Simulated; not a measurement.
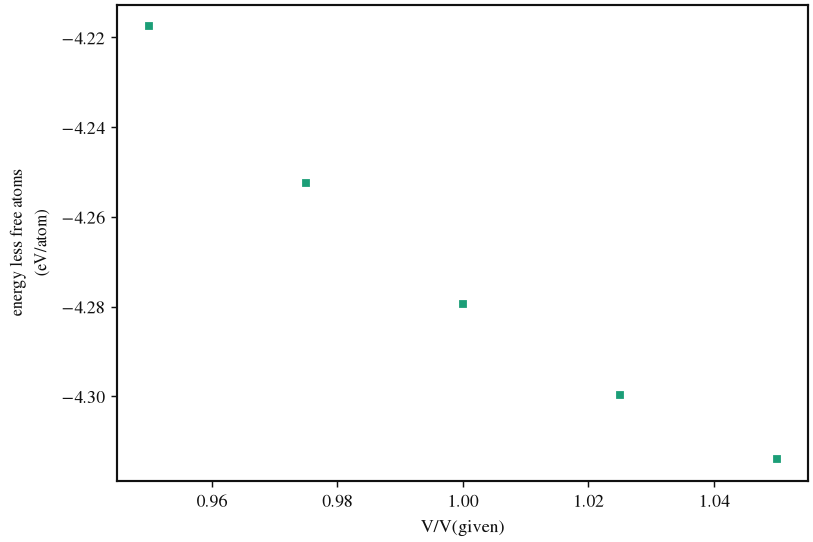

The figure shows the energy less free atoms against V/V(given) for BaTe, space group Fm-3m (No. 225).

Starting cell:
```
CELL_PARAMETERS angstrom
0.00000 3.41000 3.41000
3.41000 0.00000 3.41000
3.41000 3.41000 0.00000
ATOMIC_POSITIONS crystal
Ba 0.00000 0.00000 0.00000
Te 0.50000 0.50000 0.50000
```

Method: periodic Kohn-Sham DFT of a crystal at fixed atoms, scaled to the stated factor times the given cell; pressure positive in compression, energy less spherical unpolarised free atoms. Level: PBE.

| setting | value |
| --- | --- |
| method | all-electron LAPW |
| relativity | scalar |
| k mesh | 10×10×10 |
| occupations | Fermi–Dirac |
| smearing width | 0.05 eV |
| basis error target | 0.25 (meV/atom) |
| nucleus | Gaussian |

V(given) is 39.65 Å³/atom.

From this curve and the settings, what does the calculation give for the pressure at the same points?

The pressure falls from 6.327 GPa at V/V(given) 0.950 to 1.844 GPa at 1.050.

```csv
V/V(given),pressure (GPa)
0.950,6.327
0.975,4.990
1.000,3.809
1.025,2.767
1.050,1.844
```

Keep in mind: no spin-orbit coupling on heavy atoms; the volumes run don't bracket the minimum of the energy, so any equilibrium value is extrapolated.

Run times: 5 timed runs behind this (inputs of 2 atoms) needed 15 to 25 s of wall time each (median 17 s), on one thread (processor not recorded). Launch command: `dft run input.yaml --threads 1 --pin off --max-ram 2048MiB --backend cpu --events-out ev --progress --plain --runs-dir out`. The program was a development build.
